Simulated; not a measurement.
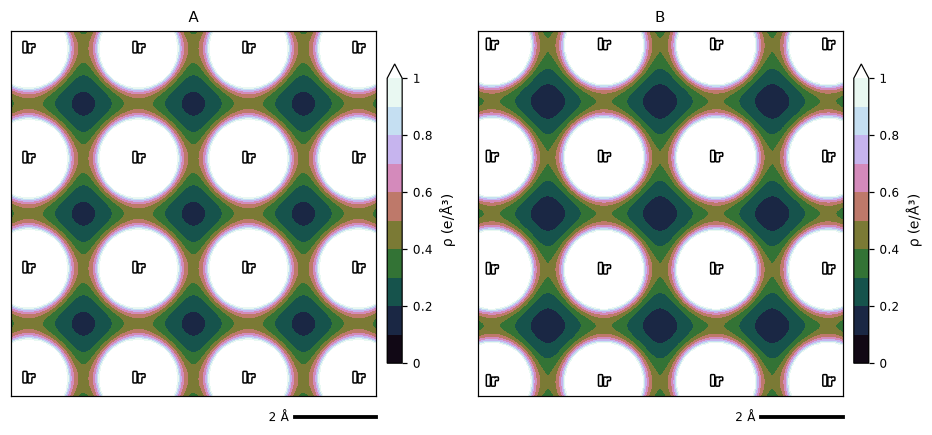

Ir. The valence charge density (pseudo) of two cells that differ in size, on the (101) plane of each (indices in the axes of the calculation cell), at one length scale and on one colour scale: B has 14.9 Å³ an atom and A 14.1.

Space group Fm-3m.

Method: Kohn-Sham DFT of a periodic cell, PBE, built-in PAW.

In a PAW calculation such maps are meaningful between the atoms, not at the nuclei.

Question: What does the compression do to the bonding and the properties?

Answer: From the larger cell to the smaller, the shortest Ir–Ir contact goes from 2.76 to 2.71 Å, and the density at its midpoint from 0.41 to 0.45 e/Å³; the pressure goes from −9 to 11 GPa.

Cost: of two timed runs behind this (PBE single point), the shorter took 0.66 s of wall time and the longer 0.67 s, on 2 threads of Arm Neoverse V2. The hosts were shared with other jobs. The program was a development build.
